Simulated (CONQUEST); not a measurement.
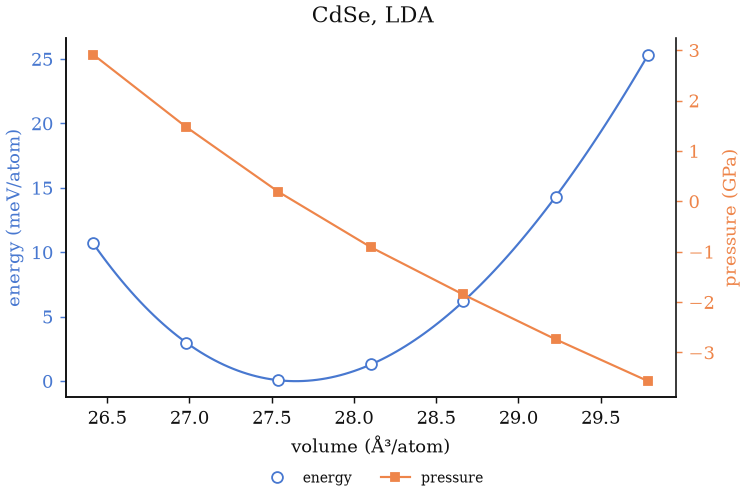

The plot gives the computed energy and pressure against volume for CdSe, space group P6_3mc (No. 186).

Cell as given: a = 4.300 Å, b = 7.020 Å, c = 7.448 Å, α = 90.00°, β = 90.00°, γ = 90.00°; 8 atoms.

Calculation (CONQUEST 1.3): DFT in numerical atomic orbitals with pseudopotentials, no spin polarisation; energies at scaled volumes of the given cell, shape and fractions fixed, counted from the fit's minimum, third-order Birch-Murnaghan fit. Level: LDA.

```csv
setting,value
k mesh,6×4×4
occupations,Fermi–Dirac
smearing width,0.05 eV
potentials,PseudoDojo NC LDA
program settings,"basis DZP, grid points 48,72,72"
```

### How stiff is the solid, and where is its volume at rest?

A third-order Birch–Murnaghan fit gives V0 = 27.65 Å³/atom, B0 = 56.9 GPa and B′ = 5.1.

### What does the pressure do across the range?

It falls from 2.91 GPa at volume 26.42 Å³/atom to −3.57 GPa at 29.79 Å³/atom, and changes sign near 27.64 Å³/atom.

Caveats: the atomic fractions, and in a volume scan the shape, are frozen while scaling, which makes layered, chain and framework solids too stiff.

Timing: the LDA equation of state behind this took 7.2 min (wall time) on one thread of Intel Xeon 6975P-C (Granite Rapids). The host was shared with other jobs, which can slow a run.
